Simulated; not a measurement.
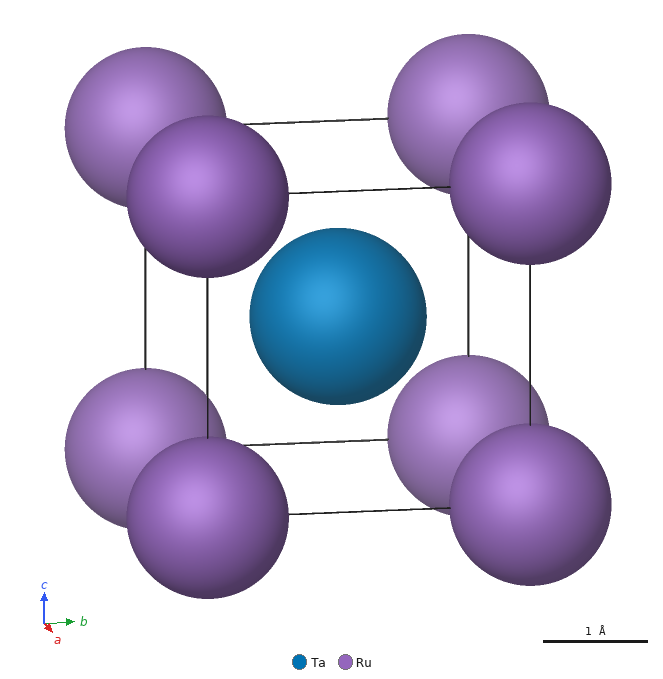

Drawn in the spheres-only manner and seen slightly off an axis. The lines enclose the conventional unit cell; boundary atoms appear with their images. Cell: a = 3.187 Å, b = 3.187 Å, c = 3.187 Å, α = 90.00°, β = 90.00°, γ = 90.00°.

Describe the arrangement of the atoms.

Its composition is TaRu. It is primitive cubic, space group Pm-3m (No. 221). The structure is of the kind named caesium chloride (CsCl, B2) type. It has 2 atoms to the cell (1 Ta, 1 Ru). Each Ta has eight Ru in a cubic arrangement at about 2.8 Å. Each Ru atom is coordinated by eight Ta in a cubic arrangement at about 2.8 Å. Not all metal-metal contacts are counted.

The structure was taken from a structure as deposited in the Crystallography Open Database. Earlier steps of the study may have refined or changed the cell and positions. A calculation with the program used it as input.

Cost: the run behind this (2 atoms in its input) needed 19 s on one thread (processor not recorded). The program was a development build.
